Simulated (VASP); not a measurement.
## Molecular dynamics of MgO2 (part 2 of 7)

MgO2 (18 atoms in the cell); Kohn-Sham DFT of a periodic cell, PBEsol, VASP PAW PBE potentials, recommended, no spin polarisation (VASP 6.6.1); cutoff 520 eV, 2×2×2 k-mesh, fermi-dirac of 0.1034 eV. The structure derives from a Materials Project entry. It belongs to a series of runs on one base structure; here: dynamics (NVT, Langevin thermostat) at 1200 K, volume × 1.04.

Geometry of the input (Å; fractional positions):
```
-3.2518  3.7548  3.5400
-3.2518  -3.7548  -3.5400
1.6259  -4.6935  3.5400
Mg 0.1667  0.5000  0.3333
Mg 0.5000  0.5000  -0.0000
Mg 0.8333  0.5000  0.6667
Mg 0.0000  0.0000  0.0000
Mg 0.3333  -0.0000  0.6667
Mg 0.6667  0.0000  0.3333
O  0.6669  0.2856  0.9050
O  0.0003  0.2856  0.5717
O  0.3336  0.2856  0.2384
O  0.5003  0.7856  0.5717
O  0.8336  0.7856  0.2384
O  0.1669  0.7856  0.9050
O  0.8331  0.2144  0.0950
O  0.1664  0.2144  0.7616
O  0.4997  0.2144  0.4283
O  0.6664  0.7144  0.7616
O  0.9997  0.7144  0.4283
O  0.3331  0.7144  0.0950
```

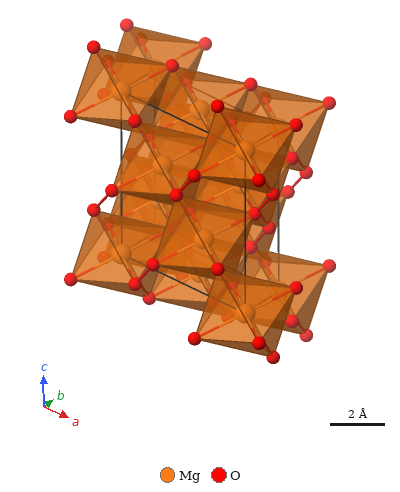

**Figure 1.** The structure as given in the input (polyhedral view of the cell of the calculation, seen slightly off an axis; polyhedra are completed across the faces of the cell). An atom can appear more than once, as a periodic image.

OSZICAR, continued
```
DAV:   1    -0.100028494160E+03   -0.82964E-01   -0.10102E+01   458   0.169E+01    0.919E-01
RMM:   2    -0.100071487170E+03   -0.42993E-01   -0.47992E-01   456   0.320E+00    0.456E-01
RMM:   3    -0.100072057571E+03   -0.57040E-03   -0.27370E-02   456   0.844E-01    0.281E-01
RMM:   4    -0.100071893304E+03    0.16427E-03   -0.42384E-03   456   0.291E-01    0.117E-01
RMM:   5    -0.100071876216E+03    0.17088E-04   -0.76234E-04   463   0.116E-01    0.376E-02
RMM:   6    -0.100071886252E+03   -0.10036E-04   -0.15682E-04   453   0.476E-02    0.146E-02
RMM:   7    -0.100071887687E+03   -0.14350E-05   -0.24010E-05   305   0.188E-02
     23 T=  1392. E= -.96833783E+02 F= -.10007189E+03 E0= -.10007163E+03  EK= 0.32381E+01 SP= 0.00E+00 SK= 0.00E+00
       N       E                     dE             d eps       ncg     rms          rms(c)
DAV:   1    -0.100047448685E+03    0.24438E-01   -0.88507E+00   474   0.165E+01    0.918E-01
RMM:   2    -0.100093473985E+03   -0.46025E-01   -0.50197E-01   456   0.330E+00    0.456E-01
RMM:   3    -0.100094069701E+03   -0.59572E-03   -0.27554E-02   456   0.852E-01    0.290E-01
RMM:   4    -0.100093856729E+03    0.21297E-03   -0.42646E-03   456   0.294E-01    0.992E-02
RMM:   5    -0.100093872649E+03   -0.15920E-04   -0.71257E-04   463   0.112E-01    0.313E-02
RMM:   6    -0.100093886393E+03   -0.13744E-04   -0.15921E-04   450   0.450E-02    0.156E-02
RMM:   7    -0.100093887419E+03   -0.10261E-05   -0.19861E-05   305   0.179E-02
     24 T=  1488. E= -.96632010E+02 F= -.10009389E+03 E0= -.10009321E+03  EK= 0.34619E+01 SP= 0.00E+00 SK= 0.00E+00
       N       E                     dE             d eps       ncg     rms          rms(c)
DAV:   1    -0.100002796656E+03    0.91090E-01   -0.10469E+01   456   0.173E+01    0.940E-01
RMM:   2    -0.100046451376E+03   -0.43655E-01   -0.48564E-01   456   0.326E+00    0.472E-01
RMM:   3    -0.100047078582E+03   -0.62721E-03   -0.27248E-02   456   0.846E-01    0.300E-01
RMM:   4    -0.100046864896E+03    0.21369E-03   -0.42289E-03   459   0.294E-01    0.108E-01
RMM:   5    -0.100046876797E+03   -0.11900E-04   -0.78808E-04   469   0.114E-01    0.326E-02
RMM:   6    -0.100046886753E+03   -0.99562E-05   -0.13918E-04   454   0.446E-02    0.156E-02
RMM:   7    -0.100046887595E+03   -0.84189E-06   -0.19770E-05   307   0.176E-02
     25 T=  1299. E= -.97024820E+02 F= -.10004689E+03 E0= -.10004487E+03  EK= 0.30221E+01 SP= 0.00E+00 SK= 0.00E+00
       N       E                     dE             d eps       ncg     rms          rms(c)
DAV:   1    -0.100044591026E+03    0.22957E-02   -0.99894E+00   460   0.163E+01    0.848E-01
RMM:   2    -0.100080255347E+03   -0.35664E-01   -0.39643E-01   456   0.293E+00    0.420E-01
RMM:   3    -0.100080862454E+03   -0.60711E-03   -0.22454E-02   456   0.772E-01    0.259E-01
RMM:   4    -0.100080716120E+03    0.14633E-03   -0.34091E-03   460   0.260E-01    0.119E-01
RMM:   5    -0.100080674466E+03    0.41654E-04   -0.61736E-04   458   0.110E-01    0.312E-02
RMM:   6    -0.100080687077E+03   -0.12611E-04   -0.15465E-04   457   0.450E-02    0.131E-02
RMM:   7    -0.100080688105E+03   -0.10282E-05   -0.18687E-05   301   0.169E-02
     26 T=  1197. E= -.97294603E+02 F= -.10008069E+03 E0= -.10007846E+03  EK= 0.27861E+01 SP= 0.00E+00 SK= 0.00E+00
       N       E                     dE             d eps       ncg     rms          rms(c)
DAV:   1    -0.100071545532E+03    0.91415E-02   -0.17941E+01   456   0.213E+01    0.117E+00
RMM:   2    -0.100122181720E+03   -0.50636E-01   -0.58996E-01   456   0.353E+00    0.565E-01
RMM:   3    -0.100123953833E+03   -0.17721E-02   -0.34672E-02   456   0.943E-01    0.350E-01
RMM:   4    -0.100123732597E+03    0.22124E-03   -0.46286E-03   458   0.309E-01    0.157E-01
RMM:   5    -0.100123710353E+03    0.22244E-04   -0.10225E-03   461   0.141E-01    0.324E-02
RMM:   6    -0.100123727772E+03   -0.17420E-04   -0.20595E-04   465   0.529E-02    0.177E-02
RMM:   7    -0.100123730416E+03   -0.26437E-05   -0.30525E-05   324   0.218E-02
     27 T=  1378. E= -.96917808E+02 F= -.10012373E+03 E0= -.10012195E+03  EK= 0.32059E+01 SP= 0.00E+00 SK= 0.00E+00
       N       E                     dE             d eps       ncg     rms          rms(c)
DAV:   1    -0.100191150013E+03   -0.67422E-01   -0.13250E+01   456   0.193E+01    0.108E+00
RMM:   2    -0.100244287243E+03   -0.53137E-01   -0.58925E-01   456   0.359E+00    0.551E-01
RMM:   3    -0.100244922146E+03   -0.63490E-03   -0.34058E-02   456   0.935E-01    0.325E-01
RMM:   4    -0.100244711430E+03    0.21072E-03   -0.54610E-03   456   0.332E-01    0.101E-01
RMM:   5    -0.100244767221E+03   -0.55791E-04   -0.96434E-04   468   0.126E-01    0.379E-02
RMM:   6    -0.100244781695E+03   -0.14474E-04   -0.17040E-04   455   0.484E-02    0.192E-02
RMM:   7    -0.100244783501E+03   -0.18062E-05   -0.25340E-05   314   0.205E-02
     28 T=  1600. E= -.96522001E+02 F= -.10024478E+03 E0= -.10024406E+03  EK= 0.37228E+01 SP= 0.00E+00 SK= 0.00E+00
       N       E                     dE             d eps       ncg     rms          rms(c)
DAV:   1    -0.100318951743E+03   -0.74170E-01   -0.92729E+00   456   0.177E+01    0.963E-01
RMM:   2    -0.100379273081E+03   -0.60321E-01   -0.64709E-01   456   0.376E+00    0.474E-01
RMM:   3    -0.100380223544E+03   -0.95046E-03   -0.35166E-02   456   0.972E-01    0.309E-01
RMM:   4    -0.100379928342E+03    0.29520E-03   -0.51110E-03   456   0.331E-01    0.911E-02
RMM:   5    -0.100379978359E+03   -0.50017E-04   -0.85032E-04   466   0.124E-01    0.298E-02
RMM:   6    -0.100379991040E+03   -0.12681E-04   -0.15053E-04   451   0.469E-02    0.153E-02
RMM:   7    -0.100379992587E+03   -0.15471E-05   -0.22592E-05   311   0.193E-02
     29 T=  1634. E= -.96579034E+02 F= -.10037999E+03 E0= -.10037976E+03  EK= 0.38010E+01 SP= 0.00E+00 SK= 0.00E+00
       N       E                     dE             d eps       ncg     rms          rms(c)
DAV:   1    -0.100392613937E+03   -0.12623E-01   -0.88628E+00   456   0.170E+01    0.926E-01
RMM:   2    -0.100444468796E+03   -0.51855E-01   -0.56166E-01   456   0.351E+00    0.448E-01
RMM:   3    -0.100445376267E+03   -0.90747E-03   -0.30396E-02   456   0.903E-01    0.285E-01
RMM:   4    -0.100445315179E+03    0.61087E-04   -0.43429E-03   458   0.299E-01    0.880E-02
RMM:   5    -0.100445372248E+03   -0.57069E-04   -0.76408E-04   474   0.115E-01    0.236E-02
RMM:   6    -0.100445380984E+03   -0.87351E-05   -0.11808E-04   443   0.424E-02    0.115E-02
RMM:   7    -0.100445382110E+03   -0.11260E-05   -0.18725E-05   304   0.175E-02
     30 T=  1420. E= -.97142572E+02 F= -.10044538E+03 E0= -.10044531E+03  EK= 0.33028E+01 SP= 0.00E+00 SK= 0.00E+00
       N       E                     dE             d eps       ncg     rms          rms(c)
DAV:   1    -0.100363840266E+03    0.81541E-01   -0.62321E+00   490   0.144E+01    0.781E-01
RMM:   2    -0.100402648118E+03   -0.38808E-01   -0.42005E-01   456   0.302E+00    0.377E-01
RMM:   3    -0.100403255986E+03   -0.60787E-03   -0.22551E-02   456   0.780E-01    0.244E-01
RMM:   4    -0.100403128003E+03    0.12798E-03   -0.35693E-03   456   0.270E-01    0.789E-02
RMM:   5    -0.100403140459E+03   -0.12456E-04   -0.57881E-04   468   0.994E-02    0.282E-02
RMM:   6    -0.100403150252E+03   -0.97930E-05   -0.12028E-04   438   0.403E-02    0.124E-02
RMM:   7    -0.100403151089E+03   -0.83734E-06   -0.18740E-05   310   0.164E-02
     31 T=  1191. E= -.97631984E+02 F= -.10040315E+03 E0= -.10040310E+03  EK= 0.27712E+01 SP= 0.00E+00 SK= 0.00E+00
       N       E                     dE             d eps       ncg     rms          rms(c)
DAV:   1    -0.100248429276E+03    0.15472E+00   -0.65609E+00   458   0.145E+01    0.795E-01
RMM:   2    -0.100286410669E+03   -0.37981E-01   -0.41250E-01   456   0.298E+00    0.365E-01
RMM:   3    -0.100287116001E+03   -0.70533E-03   -0.22599E-02   456   0.771E-01    0.242E-01
RMM:   4    -0.100286914417E+03    0.20158E-03   -0.34126E-03   456   0.261E-01    0.745E-02
RMM:   5    -0.100286947187E+03   -0.32770E-04   -0.61515E-04   476   0.997E-02    0.231E-02
RMM:   6    -0.100286956443E+03   -0.92557E-05   -0.10065E-04   425   0.371E-02    0.122E-02
RMM:   7    -0.100286957224E+03   -0.78125E-06   -0.12861E-05   295   0.150E-02
     32 T=  1104. E= -.97717240E+02 F= -.10028696E+03 E0= -.10028689E+03  EK= 0.25697E+01 SP= 0.00E+00 SK= 0.00E+00
       N       E                     dE             d eps       ncg     rms          rms(c)
DAV:   1    -0.100234063130E+03    0.52893E-01   -0.12281E+01   456   0.178E+01    0.950E-01
RMM:   2    -0.100271227905E+03   -0.37165E-01   -0.42815E-01   456   0.304E+00    0.474E-01
RMM:   3    -0.100272013670E+03   -0.78577E-03   -0.26474E-02   457   0.807E-01    0.289E-01
RMM:   4    -0.100271731995E+03    0.28167E-03   -0.42945E-03   457   0.290E-01    0.835E-02
RMM:   5    -0.100271772099E+03   -0.40103E-04   -0.77869E-04   474   0.109E-01    0.255E-02
RMM:   6    -0.100271782010E+03   -0.99109E-05   -0.10930E-04   447   0.398E-02    0.134E-02
RMM:   7    -0.100271783692E+03   -0.16820E-05   -0.16280E-05   302   0.168E-02
     33 T=  1101. E= -.97710182E+02 F= -.10027178E+03 E0= -.10027168E+03  EK= 0.25616E+01 SP= 0.00E+00 SK= 0.00E+00
       N       E                     dE             d eps       ncg     rms          rms(c)
DAV:   1    -0.100346048797E+03   -0.74267E-01   -0.98771E+00   456   0.165E+01    0.987E-01
RMM:   2    -0.100383582841E+03   -0.37534E-01   -0.43915E-01   456   0.304E+00    0.482E-01
RMM:   3    -0.100384579767E+03   -0.99693E-03   -0.25693E-02   456   0.796E-01    0.298E-01
RMM:   4    -0.100384332044E+03    0.24772E-03   -0.38913E-03   456   0.287E-01    0.799E-02
RMM:   5    -0.100384360069E+03   -0.28025E-04   -0.59707E-04   469   0.102E-01    0.309E-02
RMM:   6    -0.100384371208E+03   -0.11139E-04   -0.10952E-04   443   0.391E-02    0.152E-02
RMM:   7    -0.100384372482E+03   -0.12738E-05   -0.14868E-05   301   0.161E-02
     34 T=  1008. E= -.98038777E+02 F= -.10038437E+03 E0= -.10038426E+03  EK= 0.23456E+01 SP= 0.00E+00 SK= 0.00E+00
       N       E                     dE             d eps       ncg     rms          rms(c)
DAV:   1    -0.100461546716E+03   -0.77176E-01   -0.92510E+00   456   0.161E+01    0.887E-01
RMM:   2    -0.100502766343E+03   -0.41220E-01   -0.45780E-01   456   0.304E+00    0.395E-01
RMM:   3    -0.100504111959E+03   -0.13456E-02   -0.27449E-02   456   0.821E-01    0.245E-01
RMM:   4    -0.100503967411E+03    0.14455E-03   -0.37843E-03   456   0.278E-01    0.807E-02
RMM:   5    -0.100504007426E+03   -0.40015E-04   -0.66856E-04   470   0.108E-01    0.224E-02
RMM:   6    -0.100504017327E+03   -0.99015E-05   -0.10745E-04   433   0.404E-02    0.115E-02
RMM:   7    -0.100504018886E+03   -0.15587E-05   -0.17904E-05   310   0.168E-02
     35 T=   974. E= -.98237399E+02 F= -.10050402E+03 E0= -.10050392E+03  EK= 0.22666E+01 SP= 0.00E+00 SK= 0.00E+00
       N       E                     dE             d eps       ncg     rms          rms(c)
DAV:   1    -0.100593707180E+03   -0.89690E-01   -0.11206E+01   456   0.177E+01    0.101E+00
RMM:   2    -0.100641603084E+03   -0.47896E-01   -0.53923E-01   456   0.338E+00    0.486E-01
RMM:   3    -0.100643043339E+03   -0.14403E-02   -0.31909E-02   456   0.897E-01    0.293E-01
RMM:   4    -0.100642922255E+03    0.12108E-03   -0.43236E-03   456   0.303E-01    0.949E-02
RMM:   5    -0.100642977088E+03   -0.54833E-04   -0.82649E-04   472   0.117E-01    0.269E-02
RMM:   6    -0.100642990091E+03   -0.13004E-04   -0.12909E-04   450   0.441E-02    0.144E-02
RMM:   7    -0.100642991886E+03   -0.17946E-05   -0.17675E-05   302   0.176E-02
     36 T=  1122. E= -.98032755E+02 F= -.10064299E+03 E0= -.10064295E+03  EK= 0.26102E+01 SP= 0.00E+00 SK= 0.00E+00
       N       E                     dE             d eps       ncg     rms          rms(c)
DAV:   1    -0.100668332753E+03   -0.25343E-01   -0.10435E+01   458   0.177E+01    0.957E-01
RMM:   2    -0.100718718163E+03   -0.50385E-01   -0.55197E-01   456   0.346E+00    0.452E-01
RMM:   3    -0.100720020405E+03   -0.13022E-02   -0.32030E-02   457   0.910E-01    0.287E-01
RMM:   4    -0.100719935666E+03    0.84739E-04   -0.50720E-03   458   0.316E-01    0.849E-02
RMM:   5    -0.100719973074E+03   -0.37409E-04   -0.90733E-04   471   0.118E-01    0.313E-02
RMM:   6    -0.100719987423E+03   -0.14348E-04   -0.14703E-04   447   0.457E-02    0.145E-02
RMM:   7    -0.100719989534E+03   -0.21113E-05   -0.22142E-05   312   0.193E-02
     37 T=  1112. E= -.98132896E+02 F= -.10071999E+03 E0= -.10071997E+03  EK= 0.25871E+01 SP= 0.00E+00 SK= 0.00E+00
       N       E                     dE             d eps       ncg     rms          rms(c)
DAV:   1    -0.100765387216E+03   -0.45400E-01   -0.10533E+01   456   0.175E+01    0.984E-01
RMM:   2    -0.100815189319E+03   -0.49802E-01   -0.55507E-01   456   0.338E+00    0.450E-01
RMM:   3    -0.100816593107E+03   -0.14038E-02   -0.32192E-02   456   0.895E-01    0.279E-01
RMM:   4    -0.100816455942E+03    0.13716E-03   -0.43720E-03   457   0.299E-01    0.976E-02
RMM:   5    -0.100816486296E+03   -0.30354E-04   -0.74616E-04   466   0.117E-01    0.255E-02
RMM:   6    -0.100816502706E+03   -0.16410E-04   -0.16369E-04   453   0.462E-02    0.131E-02
RMM:   7    -0.100816505151E+03   -0.24445E-05   -0.20813E-05   311   0.183E-02
     38 T=  1051. E= -.98371890E+02 F= -.10081651E+03 E0= -.10081649E+03  EK= 0.24446E+01 SP= 0.00E+00 SK= 0.00E+00
       N       E                     dE             d eps       ncg     rms          rms(c)
DAV:   1    -0.100766979247E+03    0.49523E-01   -0.83703E+00   554   0.162E+01    0.889E-01
RMM:   2    -0.100811350719E+03   -0.44371E-01   -0.48250E-01   456   0.324E+00    0.411E-01
RMM:   3    -0.100812292771E+03   -0.94205E-03   -0.26961E-02   456   0.845E-01    0.249E-01
RMM:   4    -0.100812266116E+03    0.26655E-04   -0.41457E-03   458   0.286E-01    0.700E-02
RMM:   5    -0.100812310839E+03   -0.44723E-04   -0.69840E-04   471   0.104E-01    0.258E-02
RMM:   6    -0.100812322022E+03   -0.11183E-04   -0.12314E-04   446   0.405E-02    0.121E-02
RMM:   7    -0.100812323603E+03   -0.15817E-05   -0.15221E-05   297   0.157E-02
     39 T=  1126. E= -.98192232E+02 F= -.10081232E+03 E0= -.10081229E+03  EK= 0.26201E+01 SP= 0.00E+00 SK= 0.00E+00
       N       E                     dE             d eps       ncg     rms          rms(c)
DAV:   1    -0.100702833327E+03    0.10949E+00   -0.82289E+00   458   0.160E+01    0.904E-01
RMM:   2    -0.100748296701E+03   -0.45463E-01   -0.49811E-01   456   0.326E+00    0.433E-01
RMM:   3    -0.100749202780E+03   -0.90608E-03   -0.27707E-02   456   0.849E-01    0.272E-01
RMM:   4    -0.100749081547E+03    0.12123E-03   -0.39307E-03   456   0.285E-01    0.955E-02
RMM:   5    -0.100749114848E+03   -0.33301E-04   -0.74191E-04   467   0.114E-01    0.278E-02
RMM:   6    -0.100749126319E+03   -0.11471E-04   -0.14599E-04   454   0.445E-02    0.156E-02
RMM:   7    -0.100749127992E+03   -0.16731E-05   -0.20325E-05   308   0.183E-02
     40 T=  1168. E= -.98031445E+02 F= -.10074913E+03 E0= -.10074905E+03  EK= 0.27177E+01 SP= 0.00E+00 SK= 0.00E+00
```

Parts of OUTCAR
```
PREC = Accurate
   ENCUT = 520
   EDIFF = 1E-5
   ISMEAR = -1
   LREAL = Auto
   LASPH = T
   NELM = 100
   ISIF = 2
   GGA = PS
   IBRION = 0
   NSW = 40
   POTIM = 2.0
   TEBEG = 1200.0
   ISYM = 0
   NELMIN = 4

 ion  position               nearest neighbor table
   1  0.167  0.500  0.333-  18 2.13  10 2.13  13 2.13   9 2.13  17 2.13   8 2.13   2 3.25   4 3.25
                             6 3.25   6 3.25   5 3.25   3 3.25
   2  0.500  0.500  0.000-   9 2.13  16 2.13  14 2.13  11 2.13   7 2.13  18 2.13   1 3.25   3 3.25
                             6 3.25   5 3.25   4 3.25   4 3.25
   3  0.833  0.500  0.667-   7 2.13  15 2.13  12 2.13  16 2.13   8 2.13  17 2.13   2 3.25   4 3.25
                             5 3.25   5 3.25   6 3.25   1 3.25
   4  0.000  0.000  0.000-  11 2.13  14 2.13   9 2.13  16 2.13  12 2.13  13 2.13   5 3.25   6 3.25
                             1 3.25   3 3.25   2 3.25   2 3.25
   5  0.333  0.000  0.667-  12 2.13  17 2.13   7 2.13  14 2.13  10 2.13  15 2.13   4 3.25   2 3.25
                             3 3.25   3 3.25   1 3.25   6 3.25
   6  0.667  0.000  0.333-  13 2.13   8 2.13  18 2.13  11 2.13  15 2.13  10 2.13   4 3.25   2 3.25
                             1 3.25   1 3.25   3 3.25   5 3.25
   7  0.667  0.286  0.905-  13 1.51   3 2.13   5 2.13   2 2.13
   8  0.000  0.286  0.572-  14 1.51   6 2.13   3 2.13   1 2.13
   9  0.334  0.286  0.238-  15 1.51   2 2.13   4 2.13   1 2.13
  10  0.500  0.786  0.572-  16 1.51   1 2.13   5 2.13   6 2.13
  11  0.834  0.786  0.238-  17 1.51   4 2.13   2 2.13   6 2.13
  12  0.167  0.786  0.905-  18 1.51   5 2.13   3 2.13   4 2.13
  13  0.833  0.214  0.095-   7 1.51   6 2.13   1 2.13   4 2.13
  14  0.166  0.214  0.762-   8 1.51   4 2.13   2 2.13   5 2.13
  15  0.500  0.214  0.428-   9 1.51   3 2.13   6 2.13   5 2.13
  16  0.666  0.714  0.762-  10 1.51   2 2.13   4 2.13   3 2.13
  17  1.000  0.714  0.428-  11 1.51   5 2.13   1 2.13   3 2.13
  18  0.333  0.714  0.095-  12 1.51   1 2.13   6 2.13   2 2.13

IMPORTANT INFORMATION: All symmetrisations will be switched off!
NOSYMM: (Re-)initialisation of all symmetry stuff for point group C_1.

----------------------------------------------------------------------------------------

                                     Primitive cell

  volume of cell :     194.4985

  direct lattice vectors                    reciprocal lattice vectors
    -3.251757428  3.754806053  3.539957554    -0.153763007  0.029591704  0.109856936
    -3.251757428 -3.754806053 -3.539957554    -0.153763007 -0.088775113 -0.047081544
     1.625878714 -4.693507567  3.539957554     0.000000000 -0.118366818  0.125550783

  length of vectors
     6.099491319  6.099491319  6.099491319     0.191278011  0.183686567  0.172550580

  position of ions in fractional coordinates (direct lattice)
     0.166666667  0.500000000  0.333333333
     0.500000000  0.500000000  0.000000000
     0.833333333  0.500000000  0.666666667
     0.000000000  0.000000000  0.000000000
     0.333333333  1.000000000  0.666666667
     0.666666667  1.000000000  0.333333333
     0.666917000  0.285607000  0.905048000
     0.000250333  0.285607000  0.571714667
     0.333583667  0.285607000  0.238381333
     0.500250333  0.785607000  0.571714667
     0.833583667  0.785607000  0.238381333
     0.166917000  0.785607000  0.905048000
     0.833083000  0.214393000  0.094952000
     0.166416333  0.214393000  0.761618667
     0.499749667  0.214393000  0.428285333
     0.666416333  0.714393000  0.761618667
     0.999749667  0.714393000  0.428285333
     0.333083000  0.714393000  0.094952000

  ion indices of the primitive-cell ions
   primitive index   ion index
                 1           1
                 2           2
                 3           3
                 4           4
                 5           5
                 6           6
                 7           7
                 8           8
                 9           9
                10          10
                11          11
                12          12
                13          13
                14          14
                15          15
                16          16
                17          17
                18          18

----------------------------------------------------------------------------------------

 KPOINTS: Automatic mesh

Automatic generation of k-mesh.
 Grid dimensions read from file:
 generate k-points for:    2    2    2

 Generating k-lattice:

  Cartesian coordinates                     Fractional coordinates (reciprocal lattice)
    -0.076881503  0.014795852  0.054928468     0.500000000  0.000000000 -0.000000000
    -0.076881503 -0.044387557 -0.023540772    -0.000000000  0.500000000 -0.000000000
     0.000000000 -0.059183409  0.062775392     0.000000000  0.000000000  0.500000000

  Length of vectors
     0.095639006  0.091843283  0.086275290

  Shift w.r.t. Gamma in fractional coordinates (k-lattice)
     0.500000000  0.500000000  0.500000000
```

Timing: the PBEsol dynamics run behind this (18 atoms in its input) took 23 min of wall time on one MPI rank of Intel Xeon 6975P-C (Granite Rapids). Launch command: `mpirun -np 1 vasp_std > vasp.out`. The host was shared, so the time is rough.
